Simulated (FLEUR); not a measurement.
## A series of single points on Pb

System: Pb (Im-3m, 1 atom in the cell).
Method: Kohn-Sham DFT of a periodic cell, PBE, all-electron, no spin polarisation (FLEUR MaX-R8.1 (later development tree)).

The 7 runs differ only in the geometry, by an even scaling of the cell at fixed fractional positions. The structure derives from a Materials Project entry.

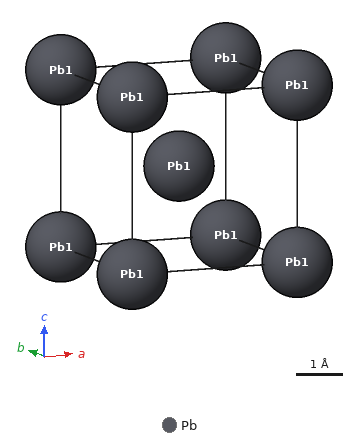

Figure 1. The structure of run 4 (spheres-only view of the cell 2 times as large as that of the calculation, set on its symmetry axes, seen slightly off an axis; atoms are numbered from 1 in the order of the input).

**Input of run 4**
```
<?xml version="1.0" encoding="UTF-8" standalone="no"?>
<fleurInput fleurInputVersion="0.39">
   <comment>
      Pb                                                                                                  
   </comment>
   <calculationSetup>
      <cutoffs Kmax="3.8" Gmax="11.8" GmaxXC="11.8" numbands="0"/>
      <scfLoop itmax="60" minDistance="0.00001" maxIterBroyd="15" imix="Anderson" alpha="0.05" precondParam="0.0" spinf="2.0" sdNocoIR="T"/>
      <coreElectrons ctail="T" frcor="F" kcrel="0" coretail_lmax="0"/>
      <xcFunctional name="pbe" relativisticCorrections="F"/>
      <magnetism jspins="1"/>
      <soc l_soc="F" theta="0.0" phi="0.0" spav="F"/>
      <expertModes spex="0" secvar="F"/>
      <geometryOptimization l_f="T" forcealpha="1.0" forcemix="BFGS" epsdisp="0.0005" epsforce="0.0002"/>
      <ldaU l_linMix="F" mixParam="0.05" spinf="1.0"/>
   </calculationSetup>
   <cell>
      <bzIntegration valenceElectrons="20.0" mode="hist" fermiSmearingEnergy="0.00183747">
         <kPointListSelection listName="default-1"/>
         <!-- k-points included here -->
         <xi:include xmlns:xi="http://www.w3.org/2001/XInclude" href="kpts.xml"> </xi:include>
      </bzIntegration>
      <!-- symmetry operations included here -->
      <xi:include xmlns:xi="http://www.w3.org/2001/XInclude" href="sym.xml"> </xi:include>
      <bulkLattice scale="1.0">
         <bravaisMatrix>
            <row-1>   -3.7410144010073063     3.7410144010073063     3.7410144010073063</row-1>
            <row-2>    3.7410144010073063    -3.7410144010073063     3.7410144010073063</row-2>
            <row-3>    3.7410144010073063     3.7410144010073063    -3.7410144010073063</row-3>
         </bravaisMatrix>
      </bulkLattice>
   </cell>
   <atomSpecies>
      <species name="Lead (Pb)" element="Pb" atomicNumber="82">
         <mtSphere radius="2.66" gridPoints="879" logIncrement="0.015"/>
         <atomicCutoffs lmax="11" lnonsphr="8"/>
         <electronConfig flipSpins="F">
            <coreConfig>(1s1/2) (2s1/2) (2p1/2) (2p3/2) (3s1/2) (3p1/2) (3p3/2) (4s1/2) (3d3/2) (3d5/2) (4p1/2) (4p3/2) (4d3/2) (4d5/2) (4f5/2) (4f7/2) (5s1/2)</coreConfig>
            <valenceConfig>(5p1/2) (5p3/2) (6s1/2) (5d3/2) (5d5/2) (6p1/2) (6p3/2)</valenceConfig>
            <stateOccupation state="(6p1/2)" spinUp="0.333333" spinDown="0.333333"/>
            <stateOccupation state="(6p3/2)" spinUp="0.666667" spinDown="0.666667"/>
         </electronConfig>
         <energyParameters s="6" p="6" d="5" f="5"/>
         <lo type="SCLO" l="1" n="5" eDeriv="0"/>
         <lo type="SCLO" l="1" n="5" eDeriv="1"/>
         <lo type="SCLO" l="0" n="6" eDeriv="2"/>
         <lo type="SCLO" l="2" n="5" eDeriv="2"/>
         <lo type="SCLO" l="3" n="5" eDeriv="2"/>
      </species>
   </atomSpecies>
   <atomGroups>
      <atomGroup species="Lead (Pb)">
         <relPos label="                   1">.0000000000 .0000000000 .0000000000</relPos>
         <force calculate="T" relaxXYZ="TTT"/>
      </atomGroup>
   </atomGroups>
   <output dos="F" band="F" slice="F">
      <checks vchk="F" cdinf="F"/>
      <bandDOS minEnergy="-.5*Htr" maxEnergy="0.5*Htr" sigma="0.015" storeEVData="T"/>
      <vacuumDOS vacdos="F" integ="F" star="F" nstars="0" locx1="0.0" locy1="0.0" locx2="0.0" locy2="0.0" nstm="0" tworkf="0.0"/>
      <unfoldingBand unfoldBand="F" supercellX="1" supercellY="1" supercellZ="1"/>
      <plotting iplot="0" polar="F">
         <plot TwoD="T" vec1="  1.0  0.0  0.0" vec2="  0.0  1.0  0.0" vec3="  0.0  0.0  1.0" zero="  0.0  0.0  0.0" file="plot"/>
      </plotting>
      <chargeDensitySlicing numkpt="0" minEigenval="0.0" maxEigenval="0.0" nnne="0" pallst="F"/>
      <specialOutput eonly="F"/>
      <moessbauerParams electricFieldGradient="T" isomerShift="T" coreHyperfine="T" valenceHyperfine="T"/>
      <magneticCircularDichroism mcd="F" energyLo="-10.0" energyUp="0.0"/>
   </output>
  <!-- We include the file relax.xml here to enable relaxations (see documentation) -->
  <xi:include xmlns:xi="http://www.w3.org/2001/XInclude" href="relax.xml"> <xi:fallback/> </xi:include>
</fleurInput>
```

Command:
```bash
inpgen -f crystal.txt -profile fastHighL; fleur_MPI
```

Run 6 has the same physical settings and fractional positions; its lattice vectors (Å) are:
```
  -2.005711    2.005711    2.005711
   2.005711   -2.005711    2.005711
   2.005711    2.005711   -2.005711
```

**Results, with one run withheld**

| run | volume per atom (Å³) | free energy per atom, from the lowest run given (meV) |
| --- | --- | --- |
| 1 | 29.172 | 28.34 |
| 2 | 29.792 | 15.21 |
| 3 | 30.413 | 6.47 |
| 4 | 31.034 | 1.45 |
| 5 | 31.654 | 0.00 |
| 6 | 32.275 | ? |
| 7 | 32.896 | 5.02 |

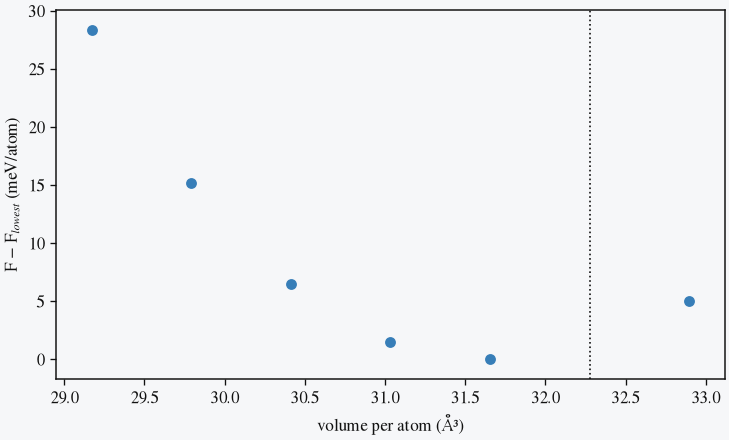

Figure 2. Free energy per atom of the runs given; the dotted line marks run 6.

What should run 6 give?

A cubic polynomial in V^(−2/3) (the Birch–Murnaghan form), fitted to the 6 runs given, misses them by at most 0.08 meV per atom. With x = V^(−2/3) − 0.10180 Å⁻², it reads F = 3.0524 + 3304.9 x + 8.9813e+05 x² + 1.0106e+07 x³ (meV per atom). At run 6 it gives 1.24 meV per atom, and the run itself gives 1.22. The fit has its minimum at 31.671 Å³ per atom, where V d²F/dV² gives 37.7 GPa: the bulk modulus at this level, since symmetry fixes the shape and the positions.

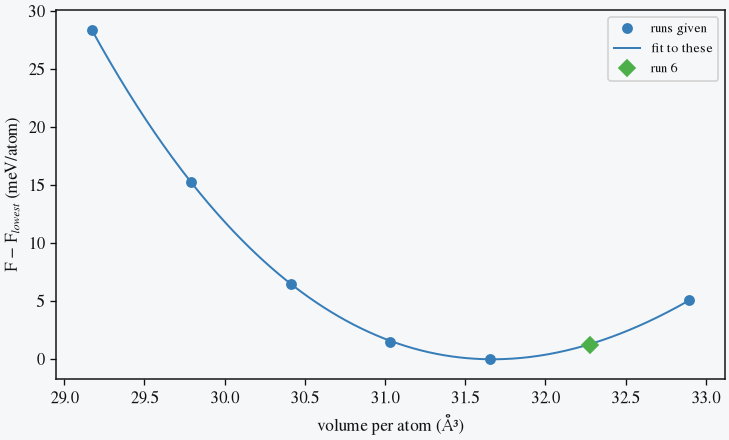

Figure 3. The fit and the withheld run.

**Output (run 6)**
```
Welcome to FLEUR        (www.flapw.de)
      MaX-Release 8.1          (www.max-centre.eu)

 ========== k-point set info ==========
 Selected k-point list: default-1
 k-point list type: mesh
 9 x 9 x 9
 Number of k points: 35

 ------------Calculation Setup---------------------------
 Number of MPI-tasks      :            1
 Number of PE/node        :            1
 Number of OMP-threads    :            1
 Most efficient MPI parallelization for:
           1           5           7          35
 Additional eigenvalue parallelization possible
 Number of basis functions:          247
 Approximate size of matrices (H+S) per k-point:         0.001 GB
 --------------------------------------------------------

 Iteration:     1   Distance:      10.55829655 me/bohr^3

 Iteration:     2   Distance:       9.93837416 me/bohr^3

 Iteration:     3   Distance:       3.09027213 me/bohr^3

 Iteration:     4   Distance:       0.21989182 me/bohr^3

 Iteration:     5   Distance:       0.21698033 me/bohr^3

 Iteration:     6   Distance:       0.04693941 me/bohr^3

 Iteration:     7   Distance:       0.00271920 me/bohr^3

 Iteration:     8   Distance:       0.00250986 me/bohr^3

 Iteration:     9   Distance:       0.00029430 me/bohr^3

 Iteration:    10   Distance:       0.00010238 me/bohr^3

 Iteration:    11   Distance:       0.00001327 me/bohr^3

 Iteration:    12   Distance:       0.00000243 me/bohr^3

 ********************************************************************
 Run finished successfully
 Stop message:
   all done
 ********************************************************************
```

Notes: Spin–orbit coupling is left out, which matters for Pb.

Wall-clock times: PBE equation of state (6 runs), 11 to 13 s each; PBE single point, 19 s. They ran on one thread of Arm Neoverse V1. Each time covers all that its run computed. The hosts were shared, so the times are rough.
